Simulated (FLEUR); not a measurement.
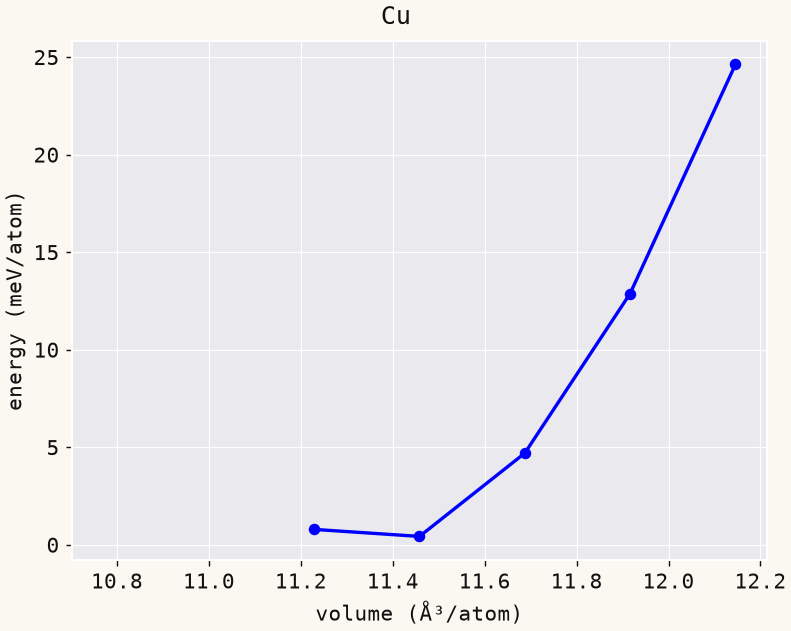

Plotted: energy against volume for Cu, space group I4/mmm (No. 139).

Cell as given: a = 2.461 Å, b = 2.461 Å, c = 2.461 Å, α = 108.22°, β = 108.22°, γ = 112.01°; 1 atom.

How it was computed, with FLEUR MaX-R8.1 (later development tree): all-electron LAPW DFT, no spin polarisation; energies at scaled volumes of the given cell, shape and fractions fixed, counted from the fit's minimum, third-order Birch-Murnaghan fit. Level: PBEsol.

k mesh 13×13×13; occupations Fermi–Dirac; smearing width 0.05 eV; potentials all electron; program settings basis FLAPW, kmax 4.64 1/bohr.

The points at volume 10.77 Å³/atom and 11.00 Å³/atom are left out of the plot. What values does the calculation give there?

```
volume (Å³/atom)  energy (meV/atom)
           10.77              17.38
           11.00               6.18
```

Caveats: the atomic fractions, and in a volume scan the shape, are frozen while scaling, which makes layered, chain and framework solids too stiff.
